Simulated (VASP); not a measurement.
System: zincblende YN, space group F-43m, 2 atoms in the primitive cell; cubic a = 5.296 Å. Starting point: PBE, VASP PAW PBE potentials, release 64 (Y_sv_GW, N_GW), no spin polarisation, no spin-orbit coupling, 4×4×4 k mesh, 450 eV cutoff, Gaussian smearing of 0.01 eV (VASP 6.6.1). Many-body step: G0W0 with GW iterations 1, cutoff of the response function 180 eV, frequency points 50 and empty bands 203.

In PBE the smallest gap over these k points is 2.04 eV, with direct gaps of 2.21 eV at W, 2.32 eV at X and 3.54 eV at Γ.

### What does G0W0 give?

Over the k points that were corrected, the smallest gap goes from 2.04 eV in PBE (W to Γ) to 2.67 eV in G0W0 (W to Γ), a change of +0.63 eV (+31 %). Counted from the valence top, the lowest empty level moves by +0.72 eV at W, +0.73 eV at X and +0.63 eV at Γ; over the 8 points that were corrected the shifts run from +0.63 to +0.99 eV: a spread of 0.36 eV on a mean of 0.81 eV, so one scissor shift doesn't describe this level. The quasiparticle weight (renormalisation factor) lies between 0.71 and 0.79 for the top filled and first empty levels.

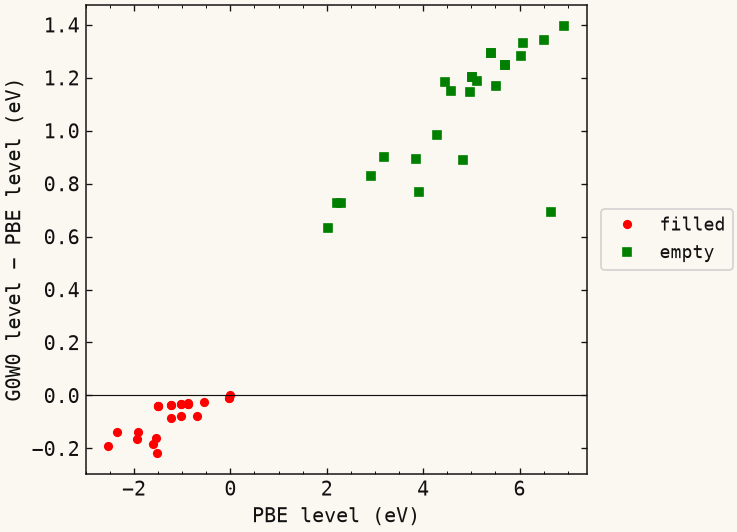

Change of each level from PBE to G0W0 against its PBE energy, both sets counted from their own valence top.

```
k point  PBE direct gap (eV)  G0W0 direct gap (eV)
      W                 2.21                  2.93
      X                 2.32                  3.06
      Γ                 3.54                  4.21
```

The k mesh is coarse (spacing up to 0.51 Å⁻¹), so the values aren't converged. Bands, screening cutoff and mesh are small and nothing is extrapolated, so the quasiparticle values aren't converged. The usual form of YN is rocksalt. The cell was derived from a database entry in an earlier step, so it needn't be the measured one.

Time and hardware: the VASP run behind this (2 atoms in its input) took 3.1 min of wall time on one MPI rank of Intel Xeon Platinum 8375C (Ice Lake). Command: `mpirun -np 1 vasp_std > vasp.out`. The host was shared with other jobs.
